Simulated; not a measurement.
Cell and atoms:

```yaml
crystal:
  lattice:
    - [5.29431, 0.00000, 0.00000]
    - [-2.64716, 4.58501, 0.00000]
    - [0.00000, 0.00000, 6.28633]
  atoms:
    - { symbol: In, position: [0.00000, 0.00000, 0.00000] }
    - { symbol: Sb, position: [0.00000, 0.00000, 0.50000] }
    - { symbol: In, position: [0.66667, 0.33333, 0.33333] }
    - { symbol: Sb, position: [0.66667, 0.33333, 0.83333] }
    - { symbol: In, position: [0.33333, 0.66667, 0.66667] }
    - { symbol: Sb, position: [0.33333, 0.66667, 0.16667] }
```

### Summarise the structure in words.

The material is InSb. It is rhombohedral (trigonal R), space group R-3m (No. 166). Cell content: 3 In, 3 Sb, that is 3 formula units. Each In atom has eight Sb in a cubic arrangement at 3.14 to 3.23 Å around it. Sb sits among eight In in a cubic arrangement at 3.14 to 3.23 Å. The bonds build a three-dimensional framework.

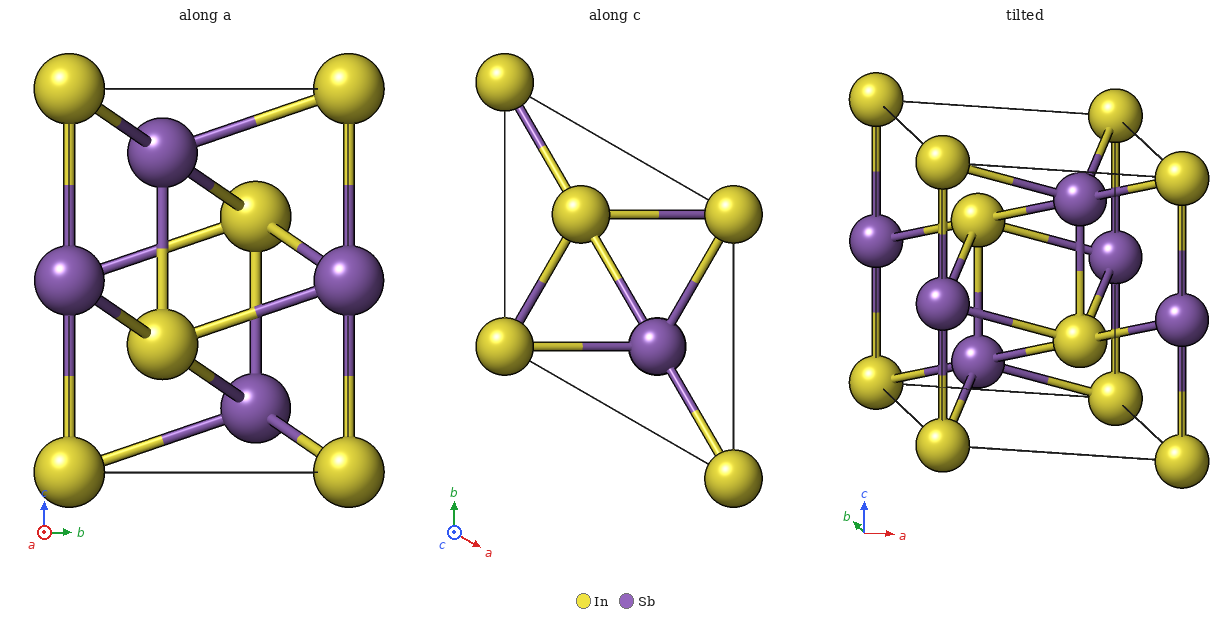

Shown here is a ball-and-stick view of the crystal, taken along the a axis, along the c axis and slightly off an axis. The outline marks the conventional unit cell. Colours: indium yellow, antimony purple.

It derives from a structure listed in the Materials Project. The cell was then strained or its atoms displaced on purpose. It went into a calculation with the program.

At this level of theory the cell isn't at rest (compressed, at 4 GPa), so its distances can differ from those at equilibrium, the more so the softer the solid.

Cost: the PBE single point behind this (2 atoms in its input) needed 31 s on one thread (processor not recorded). Launch command: `dft run input.yaml --threads 1 --pin off --max-ram 1331MiB --backend cpu --events-out ev --progress --plain --runs-dir out`. The program was a development build.
